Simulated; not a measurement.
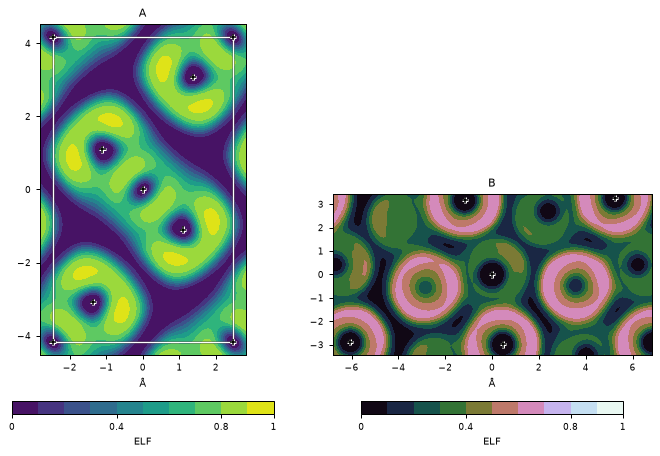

The ELF of 2 systems, each on a plane through atoms (crosses mark nuclei in the plane).

The calculation used an electronic-structure code, DFT PBE+D3(BJ), scalar-relativistic, plane waves, PAW.

System 1: SnTe, the (111) plane of the conventional cell. Space group Pnma; a generated structure, not necessarily the stable one.

```
Sn Te
1.0
    12.08127    0.00000    0.00000
     0.00000    4.43128    0.00000
     0.00000    0.00000    4.58420
Sn Te
4 4
Direct
  0.61602 0.75000 0.42942
  0.88398 0.25000 0.92942
  0.38398 0.25000 0.57058
  0.11602 0.75000 0.07058
  0.13959 0.25000 0.51571
  0.63959 0.25000 0.98429
  0.36041 0.75000 0.01571
  0.86041 0.75000 0.48429
```

System 2: CS₂, the (100) plane of the conventional cell. Space group Cmce; a cell that goes back to a database of computed crystals (as listed there, or changed since), not necessarily the ambient phase; computed pressure about 5 GPa in this cell.

> Match each panel to its system.

Panel A is system 2, CS₂: the plane holds C and S. C–S (1.56 Å): the ELF peaks at about 0.85 between the atoms (a covalent bond). Panel B is system 1, SnTe: the plane holds Sn and Te. Sn–Te (3.03 Å): the ELF peaks at about 0.70 in the valence shell of Te, 1.3 Å from its nucleus, and is about 0.55 at the midpoint.

Time and hardware: of two timed runs behind this (PBE+D3(BJ) cell relaxation; inputs of 6 to 8 atoms), the shorter took 52 s of wall time and the longer 2.8 min, on 4 threads of Intel Xeon at 2.5 GHz (Skylake/Cascade Lake) or Intel Xeon at 2.7 GHz. The hosts were shared, so the times are rough. The program was a development build.
